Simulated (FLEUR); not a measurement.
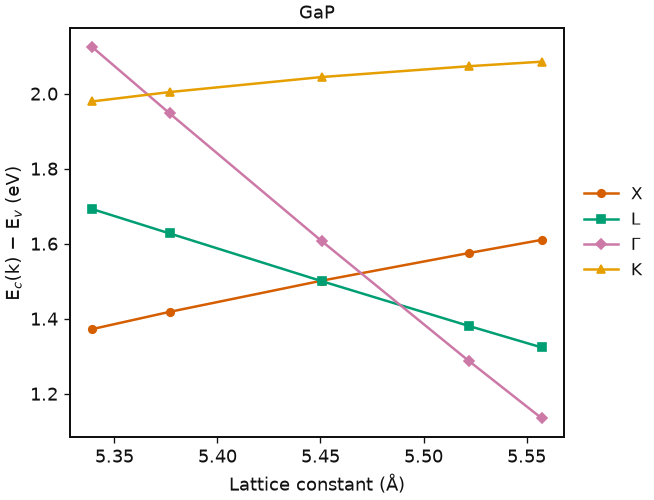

Lowest conduction level at each named k point, counted from the valence-band top at Γ.

System: zincblende GaP, space group F-43m (No. 216), 2 atoms in the primitive cell. The cell is scaled uniformly. Computed with FLEUR MaX-R8.1 (later development tree): LDA, all-electron, no spin polarisation, no spin-orbit coupling, 8×8×8 k mesh, Fermi-Dirac smearing of 0.05 eV.

How does each level move from a = 5.339 Å to a = 5.557 Å?

Answer. X rises by 0.24 eV, L falls by 0.37 eV, Γ falls by 0.99 eV and K rises by 0.10 eV.

What are the deformation potentials dE/d ln V?

Answer. Straight lines against ln V have slopes of +2.0 eV at X, −3.1 eV at L, −8.2 eV at Γ and +0.9 eV at K.

Does the lowest of these conduction levels change place?

Answer. Going by straight lines between the points, the lowest is the one at X up to about a = 5.450 Å, the one at L up to about a = 5.488 Å and the one at Γ beyond. With the valence top at Γ, the lowest of these transitions turns from indirect to direct near a = 5.488 Å.

The values:
```csv
cell,X (eV),L (eV),Γ (eV),K (eV)
a = 5.339 Å,1.37,1.69,2.12,1.98
a = 5.377 Å,1.42,1.63,1.95,2.00
a = 5.451 Å,1.50,1.50,1.61,2.04
a = 5.522 Å,1.57,1.38,1.29,2.07
a = 5.557 Å,1.61,1.32,1.13,2.08
```

Measured GaP has its conduction bottom near X; the order of its valleys hangs on the functional and the volume. LDA, GGA and most meta-GGA functionals understate gaps.

Run times: 5 timed runs behind this (LDA equation of state; inputs of 2 atoms) took 4.4 to 5.3 min of wall time each (median 5.1 min), on one thread of Intel Xeon at 2.5 GHz (Skylake/Cascade Lake). Launch command: `inpgen -f crystal.txt -profile fastHighL; fleur_MPI`. The hosts were shared, so the times are rough.
